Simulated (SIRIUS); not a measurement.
# A series of single points on ZrS₂

System: ZrS₂ (P-3m1, 3 atoms in the cell).
Method: Kohn-Sham DFT of a periodic cell, PBEsol, dojo-sr-pbesol-0.4.1-standard, no spin polarisation (SIRIUS 7.10.0).

The 7 runs differ only in the geometry, by an even scaling of the cell at fixed fractional positions. The structure derives from a Materials Project entry.

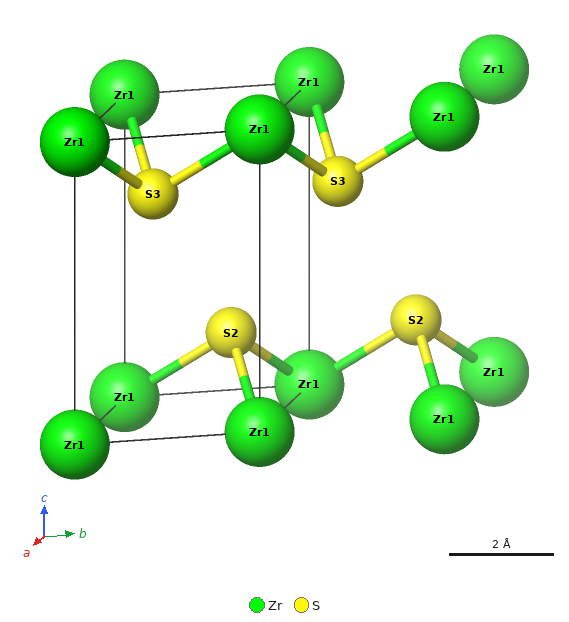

Figure 1. The structure of run 4 (ball-and-stick view of the cell of the calculation, repeated 1 × 2 × 1, seen slightly off an axis; atoms are numbered from 1 in the order of the input). An atom can appear more than once, as a periodic image.

### Input of run 4
```
{
  "control": {
    "processing_unit": "cpu",
    "verbosity": 2,
    "num_bands_to_print": 20,
    "print_forces": true,
    "print_stress": true
  },
  "parameters": {
    "electronic_structure_method": "pseudopotential",
    "xc_functionals": ["XC_GGA_X_PBE_SOL", "XC_GGA_C_PBE_SOL"],
    "gk_cutoff": 8.2,
    "pw_cutoff": 16.4,
    "ngridk": [8, 8, 5],
    "shiftk": [0, 0, 0],
    "smearing": "fermi_dirac",
    "smearing_width": 0.0018374661,
    "num_bands": 20,
    "num_mag_dims": 0,
    "num_dft_iter": 100,
    "energy_tol": 1e-08,
    "density_tol": 1e-06
  },
  "iterative_solver": {
    "type": "davidson",
    "min_tolerance": 1e-09,
    "tolerance_scale": [0.1, 0.25]
  },
  "mixer": {
    "type": "anderson",
    "beta": 0.7,
    "max_history": 8
  },
  "settings": {
    "tol_ne": 1e-10,
    "pseudo_grid_cutoff": 6.5
  },
  "unit_cell": {
    "lattice_vectors": [
      [6.975702040345, 0.0, 0.0],
      [-3.487851020172, 6.041135176144, 0.0],
      [0.0, 0.0, 11.415981046673]
    ],
    "atom_coordinate_units": "lattice",
    "atom_types": ["Zr", "S"],
    "atom_files": {
      "Zr": "Zr.json",
      "S": "S.json"
    },
    "atoms": {
      "Zr": [
        [0.0, 0.0, 0.0]
      ],
      "S": [
        [0.3333333333, 0.6666666667, 0.23790997],
        [0.6666666667, 0.3333333333, 0.76209003]
      ]
    }
  }
}
```

Command:
```bash
upf_to_json Zr.upf
upf_to_json S.upf
OMP_NUM_THREADS=1 sirius.scf --input=sirius.json --output=out.json --task=0
```

Run 6 differs from it as follows:
```diff
-      [6.975702040345, 0.0, 0.0],
-      [-3.487851020172, 6.041135176144, 0.0],
-      [0.0, 0.0, 11.415981046673]
+      [7.067498120371, 0.0, 0.0],
+      [-3.533749060185, 6.120632913449, 0.0],
+      [0.0, 0.0, 11.566208551301]
```

### Results, with one run withheld

| run | volume per atom (Å³) | free energy per atom, from the lowest run given (meV) | pressure (GPa) | gap on the mesh (eV) |
| --- | --- | --- | --- | --- |
| 1 | 22.337 | 7.63 | 3.42 | 0.94 |
| 2 | 22.813 | 0.76 | 1.25 | 0.95 |
| 3 | 23.288 | 0.00 | −0.71 | 0.97 |
| 4 | 23.763 | 4.76 | −2.48 | 0.98 |
| 5 | 24.238 | 14.50 | −4.07 | 0.99 |
| 6 | 24.714 | ? | ? | ? |
| 7 | 25.189 | 46.96 | −6.79 | 1.01 |

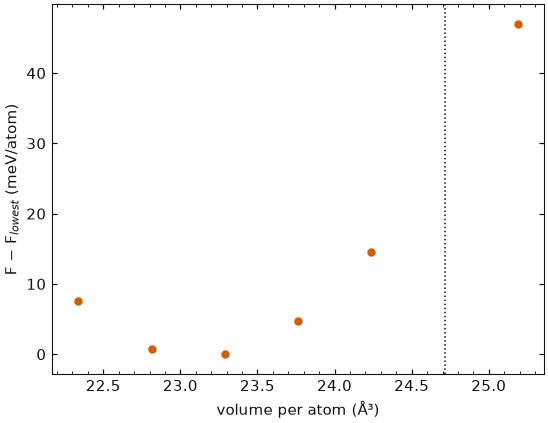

Figure 2. Free energy per atom of the runs given; the dotted line marks run 6.

What should run 6 give?

A cubic polynomial in V^(−2/3) (the Birch–Murnaghan form), fitted to the 6 runs given, misses them by at most 0.01 meV per atom. With x = V^(−2/3) − 0.12163 Å⁻², it reads F = 2.2524 − 3255.4 x + 1.0014e+06 x² + 3.5715e+05 x³ (meV per atom). At run 6 it gives 28.72 meV per atom, and the run itself gives 28.71. The slope of the fit gives a pressure −dF/dV of −5.50 GPa there, and the run prints −5.50 GPa. The fit has its minimum at 23.110 Å³ per atom, where V d²F/dV² gives 93.9 GPa. Cell shape and fractional positions are held, so this is the stiffness under even scaling; the relaxed bulk modulus wasn't computed and can be far lower in a crystal of layers, chains or molecules like this one. The gap on the mesh goes, without turning, from 0.94 eV in run 1 to 1.01 eV in run 7; run 6 has 1.00 eV. These are gaps of this functional on this mesh, which can miss the band edges; they aren't the measured gap.

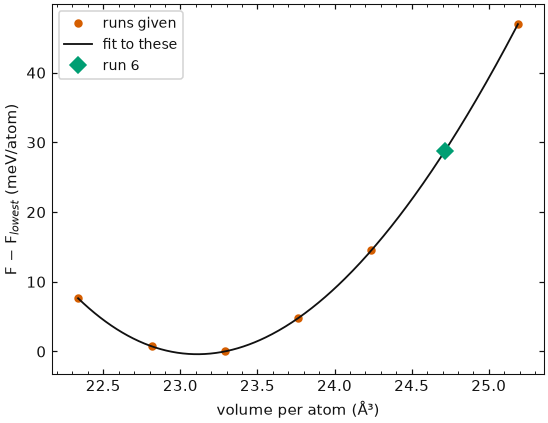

Figure 3. The fit and the withheld run.

### Some lines of the output (run 6)
```
[...]
[find] Free energy (E-TS)             :     -72.80064081 (Ha),    -145.60128163 (Ry)
[find] band gap (eV)                  :       1.00085587
[find] Efermi                         :       0.23670306
[find] Total energy                   :     -72.80064074 (Ha),    -145.60128148 (Ry)
[find] Free energy (E-TS)             :     -72.80064084 (Ha),    -145.60128168 (Ry)
[find] band gap (eV)                  :       1.00112421
[find] Efermi                         :       0.23670462
[find] Total energy                   :     -72.80064074 (Ha),    -145.60128149 (Ry)
[find] Free energy (E-TS)             :     -72.80064085 (Ha),    -145.60128169 (Ry)
[find] band gap (eV)                  :       1.00105147
[find] Efermi                         :       0.23670627
[find] Total energy                   :     -72.80064075 (Ha),    -145.60128149 (Ry)
[find] band gap (eV)                  :       1.00100175
[find] Efermi                         :       0.23670631
```

Run times: 7 timed runs behind this (PBEsol single point; inputs of 3 atoms) took 2.5 to 2.7 min of wall time each (median 2.5 min), on one thread of Arm Neoverse N1. The hosts were shared with other jobs.
